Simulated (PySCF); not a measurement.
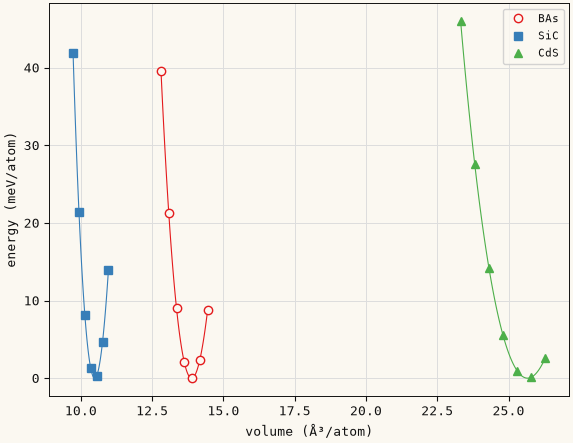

The figure shows the energy against volume, with one curve for each compound, for BAs, CdS and SiC (all in space group F-43m (No. 216)).

Calculation (PySCF 2.14.0): periodic DFT in Gaussian orbitals, no spin polarisation; energies at scaled volumes of the given cell, shape and fractions fixed, counted from the fit's minimum, third-order Birch-Murnaghan fit. Level: PBEsol.

occupations Fermi–Dirac; smearing width 0.05 eV; potentials DZVP MOLOPT SR/GTH PBE.

Settings that differ: BAs: density cutoff 91 Ha, k mesh 5×5×5; SiC: density cutoff 168 Ha, k mesh 3×3×3; CdS: density cutoff 78 Ha, k mesh 3×3×3.

> Order the curves by fitted equilibrium volume, smallest first.

SiC 10.484, BAs 13.885, CdS 25.667 Å³/atom.

> Order the curves by fitted bulk modulus, smallest first.

CdS 57.8, BAs 133.1, SiC 216.9 GPa.

Limits of the calculation: coarse k mesh.

Timing: 3 timed runs behind this (inputs of 2 atoms) took 4.8 to 30 min of wall time each, on 4 threads of Intel Xeon at 2.5 GHz (Skylake/Cascade Lake). The hosts were shared, so the times are rough.
